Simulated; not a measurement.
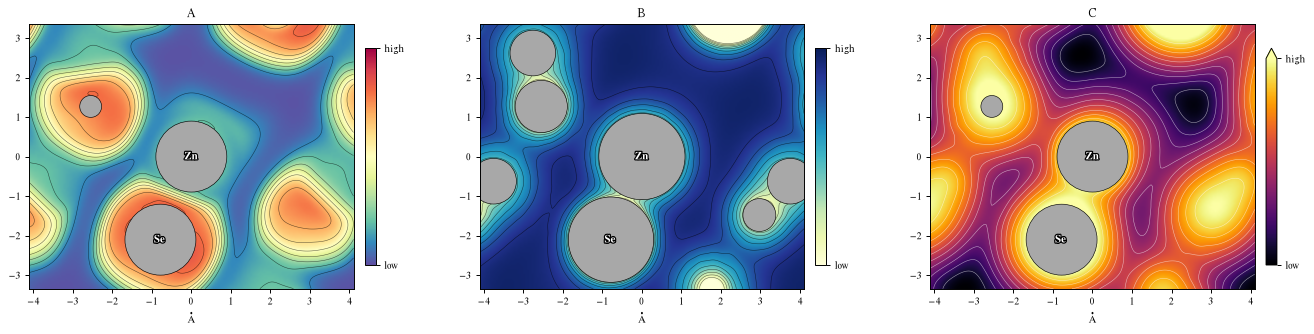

ZnSe: 3 fields on the (111) plane of the conventional cell, with unlabelled colour scales. Grey discs cover the atomic cores.

Space group P6₃mc; changed on purpose from its base cell (functional r2SCAN, strained and moved within the space group); not relaxed (largest force 0.8 eV/Å); computed pressure about 13 GPa in this cell.

Method: DFT r2SCAN, scalar-relativistic, plane waves, PAW.

Question: Match the panels to the quantities (electron localisation function, electrostatic potential energy of an electron and valence pseudo-density).

Answer: Panel A: electron localisation function. Panel B: electrostatic potential energy of an electron (low next to the atoms, rising into the space between them). Panel C: valence pseudo-density.

The r2SCAN single point behind this (4 atoms in its input) took 43 s of wall time on one thread (processor not recorded). The program was a development build.
